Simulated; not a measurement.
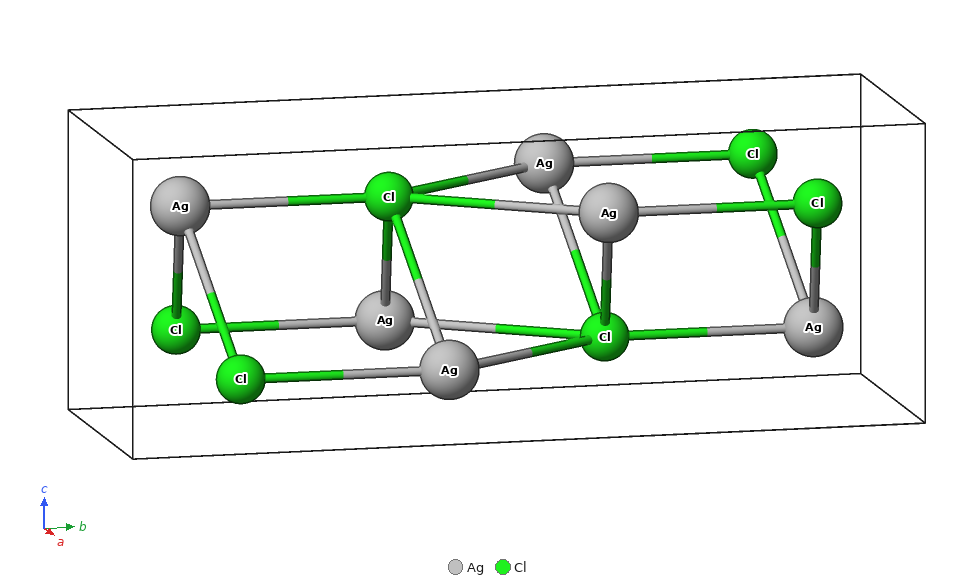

Shown here is a ball-and-stick view of the crystal, taken slightly off an axis. Lines trace the edges of the conventional unit cell.

AgCl, space group Cmcm (No. 63), a = 3.537 Å, b = 10.547 Å, c = 3.942 Å, α = 90.00°, β = 90.00°, γ = 90.00°. Provenance: a structure listed in the Materials Project. The cell was then strained or its atoms displaced on purpose. It went into a calculation with the program.

This one geometry was computed with an electronic-structure code (DFT, plane waves, PAW) at three levels of theory: PBE, HSE06 and r2SCAN. It was relaxed with r2SCAN and then strained.

Question: Which level gives the highest pressure at this volume, and what does that say about its equilibrium volume?

Answer: Highest: PBE (8.5 GPa), which points to the largest equilibrium volume. Lowest, with the smallest volume: r2SCAN (6.9 GPa). Levels within 0.5 GPa of each other can't be told apart.

Question: How does the band gap change with the level of theory?

Answer: PBE: a gap of 0.53 eV, indirect; r2SCAN: a gap of 1.12 eV, indirect; HSE06: a gap of 1.96 eV, indirect.

Question: Collect the results in a table.

Answer:
| level | cutoff (eV) | k-mesh of the run's cell | gap (eV) | pressure (GPa) |
| --- | --- | --- | --- | --- |
| PBE | 420 | 8×8×6 | 0.53 | 8.5 |
| HSE06 | 420 | 6×6×4 | 1.96 | 8.0 |
| r2SCAN | 500 | 8×8×6 | 1.12 | 6.9 |

Gaps are taken on the k-mesh, the band path or extra points of each run.

Wall times with 4 atoms in the input: PBE single point, 2.7 s; r2SCAN single point, 6.2 s; HSE06 single point, 82 s. They ran on 4 threads of Arm Neoverse V2. Launch command: `dft run input.yaml --threads 4 --pin off --max-ram 4608MiB --backend cpu --events-out ev --progress --plain --runs-dir out`. The times give a sense of scale, and aren't a controlled comparison. The hosts were shared, so the times are rough. The program was a development build.
